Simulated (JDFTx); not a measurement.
# A series of single points on BeTe

System: BeTe (F-43m, 2 atoms in the cell).
Method: Kohn-Sham DFT of a periodic cell, PBEsol, PseudoDojo-SR-PBEsol-0.4.1-standard, no spin polarisation (JDFTx 1.7.0 (patched build)).

The 7 runs differ only in the geometry, by an even scaling of the cell at fixed fractional positions. The structure derives from an entry of the Crystallography Open Database.

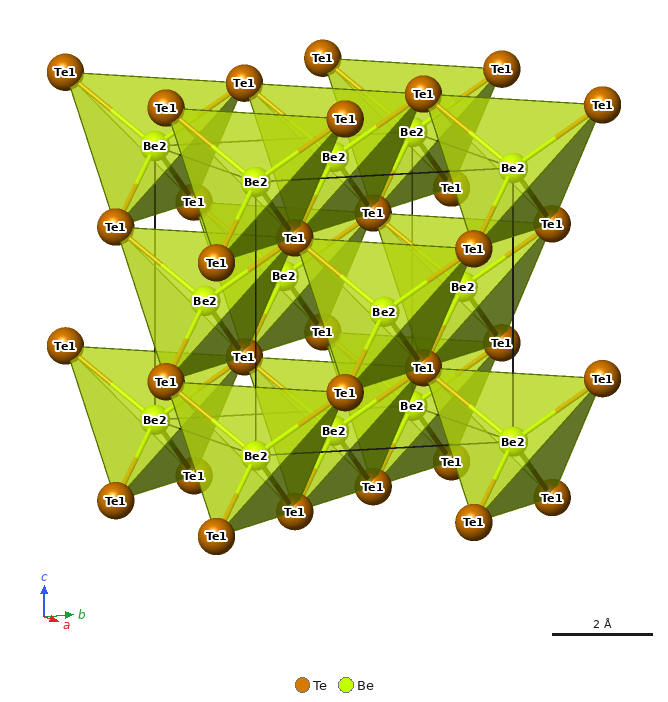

Figure 1. The structure of run 4 (polyhedral view of the cell 4 times as large as that of the calculation, set on its symmetry axes, seen slightly off an axis; polyhedra are completed across the faces of the cell; atoms are numbered from 1 in the order of the input).

**Input of run 4**
```
lattice \
    0.0000000000     2.7700000000     2.7700000000 \
    2.7700000000     0.0000000000     2.7700000000 \
    2.7700000000     2.7700000000     0.0000000000
latt-scale 1.889726124626 1.889726124626 1.889726124626
coords-type Lattice
ion Te     0.7500000000     0.7500000000     0.7500000000 1
ion Be     0.0000000000     0.0000000000     0.0000000000 1

ion-species pseudo/Te.upf
ion-species pseudo/Be.upf
elec-cutoff 44 352
elec-ex-corr gga-PBEsol
kpoint-folding 8 8 8
elec-smearing Fermi 0.0018374661
elec-n-bands 16
electronic-SCF nIterations 100 energyDiffThreshold 1e-09
electronic-minimize nIterations 30 energyDiffThreshold 1e-7
forces-output-coords Cartesian

dump-name run.$VAR
dump End Ecomponents EigStats BandEigs Kpoints Forces Stress
```

Command:
```bash
jdftx -c 1 -i BeTe.in -o BeTe.out
```

Run 3 differs from it as follows:
```diff
-    0.0000000000     2.7700000000     2.7700000000 \
-    2.7700000000     0.0000000000     2.7700000000 \
-    2.7700000000     2.7700000000     0.0000000000
+    0.0000000000     2.7514088358     2.7514088358 \
+    2.7514088358     0.0000000000     2.7514088358 \
+    2.7514088358     2.7514088358     0.0000000000
```

**Results, with one run withheld**

```tsv
run	volume per atom (Å³)	free energy per atom, from the lowest run given (meV)	pressure (GPa)	gap on the mesh (eV)
1	19.979	43.57	7.27	1.58
2	20.404	26.63	5.49	1.64
3	20.829	?	?	?
4	21.254	5.87	2.40	1.75
5	21.679	1.25	1.07	1.80
6	22.104	0.00	−0.14	1.85
7	22.529	1.82	−1.24	1.90
```

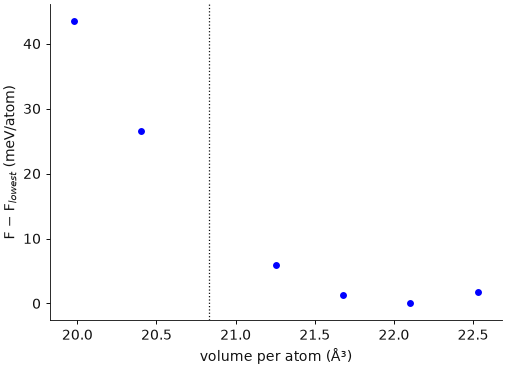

Figure 2. Free energy per atom of the runs given; the dotted line marks run 3.

Fit the runs given and predict run 3.

A cubic polynomial in V^(−2/3) (the Birch–Murnaghan form), fitted to the 6 runs given, misses them by under 0.01 meV per atom. With x = V^(−2/3) − 0.13017 Å⁻², it reads F = 5.2983 + 3510.2 x + 5.7934e+05 x² − 80787 x³ (meV per atom). At run 3 it gives 14.20 meV per atom, and the run itself gives 14.20. The slope of the fit gives a pressure −dF/dV of 3.89 GPa there, and the run prints 3.87 GPa. The fit has its minimum at 22.058 Å³ per atom, where V d²F/dV² gives 60.5 GPa: the bulk modulus at this level, since symmetry fixes the shape and the positions. The gap on the mesh goes, without turning, from 1.58 eV in run 1 to 1.90 eV in run 7; run 3 has 1.70 eV. These are gaps of this functional on this mesh, which can miss the band edges; they aren't the measured gap.

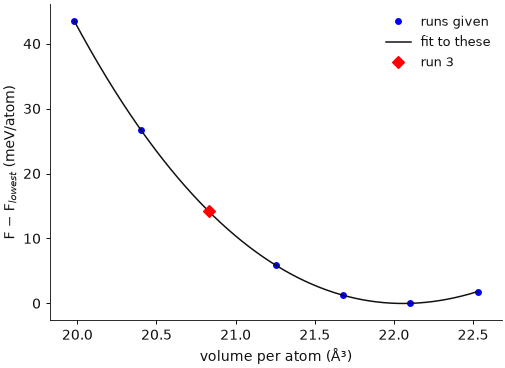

Figure 3. The fit and the withheld run.

**Some lines of the output (run 3)**
```
[...]
unit cell volume = 281.12
     Etot =     -107.2563425906390933
        F =     -107.2563425906730714
	HOMO-LUMO gap: +0.062397
	Optical gap  : +0.131619 at state 0 ( [ +0.000000 +0.000000 +0.000000 ] spin 0 )
```

Cost: 7 timed runs behind this (PBEsol equation of state; inputs of 2 atoms) took 96 to 98 s of wall time each (median 97 s), on one thread of Arm Neoverse V1. The hosts were shared, so the times are rough.
